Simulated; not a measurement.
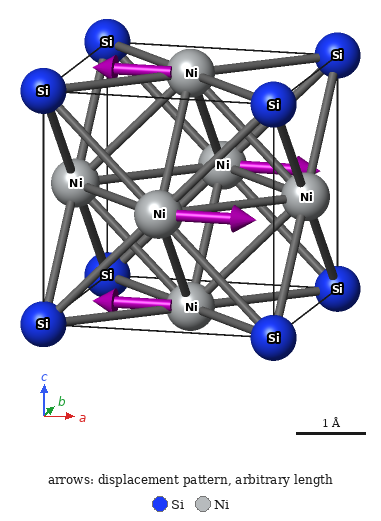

One vibrational mode of a crystal of SiNi3 at the zone centre. The purple arrows are the displacements of the atoms (eigenvector over the root of the mass), of arbitrary overall length and sign. A ball-and-stick model of the cell of the calculation, seen slightly off an axis.

All numbers below come from DFT PBE, scalar-relativistic, plane waves, PAW. Settings: plane-wave cutoff 420 eV; k-point mesh 14 × 14 × 14; occupations fermi dirac; smearing width 0.15 eV; no spin polarisation.

The frequencies depend somewhat on the k-mesh and the smearing.

### What mode is this, and where does it lie in the spectrum?

This is the T₂u mode (triply degenerate; one member of the set is drawn) at 190 cm⁻¹, the lowest optical level, silent by symmetry (neither infrared- nor Raman-active). The Si atoms stay at rest; all motion is along a; atoms of one kind move against one another, with no net shift of their sublattice.

Limits of the set-up: an element that often carries a moment was run without spin polarisation.

The PBE phonon run behind this took 15 min (wall time) on one thread of Intel Xeon at 2.5 GHz (Skylake/Cascade Lake), with a peak memory of 2 GiB. Command: `dft run input.yaml --threads 1 --pin off --max-ram 2560MiB --backend cpu --events-out ev --progress --plain --runs-dir out`. The host was shared, and the program was a development build.
